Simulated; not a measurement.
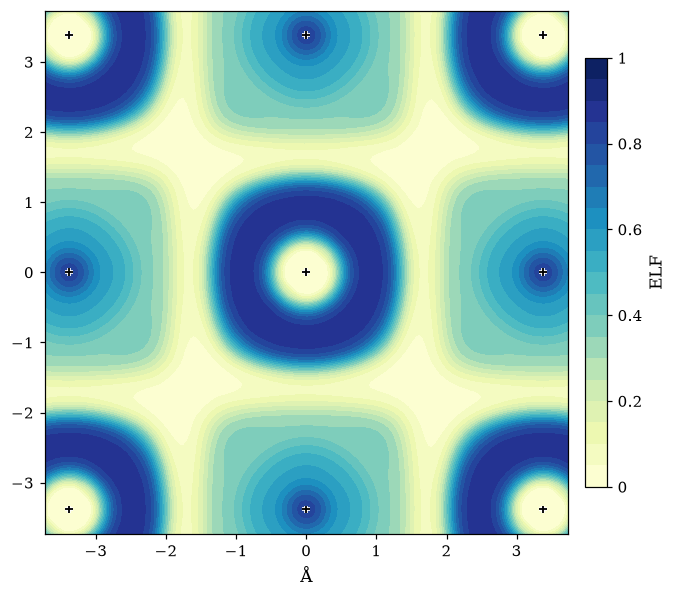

The electron localisation function on a plane through atoms (crosses mark nuclei in the plane).

These are results of an electronic-structure code, DFT r2SCAN, scalar-relativistic, plane waves, PAW, not measurements.

Candidates:
A. CsAu, a = 6.76 Å, b = 6.76 Å, c = 6.76 Å, α = 90.00°, β = 90.00°, γ = 90.00°. Space group Fm-3m; computed pressure about 4 GPa in this cell.
B. SrPb, a = 5.11 Å, b = 12.24 Å, c = 4.67 Å, α = 90.00°, β = 90.00°, γ = 90.00°. Space group Cmcm.

Question: Which candidate gave the map?

Answer: Candidate A: CsAu on the (001) plane of the conventional cell, which holds Cs and Au. Cs–Au (3.38 Å): the ELF is about 0.10 at the midpoint; no shared electron pair shows on this line.

Of two timed runs behind this (inputs of 2 to 4 atoms), the shorter needed 7.7 s of wall time and the longer 9.1 min, on one thread of Arm Neoverse V1 or Arm Neoverse V2. The hosts were shared with other jobs. The program was a development build.
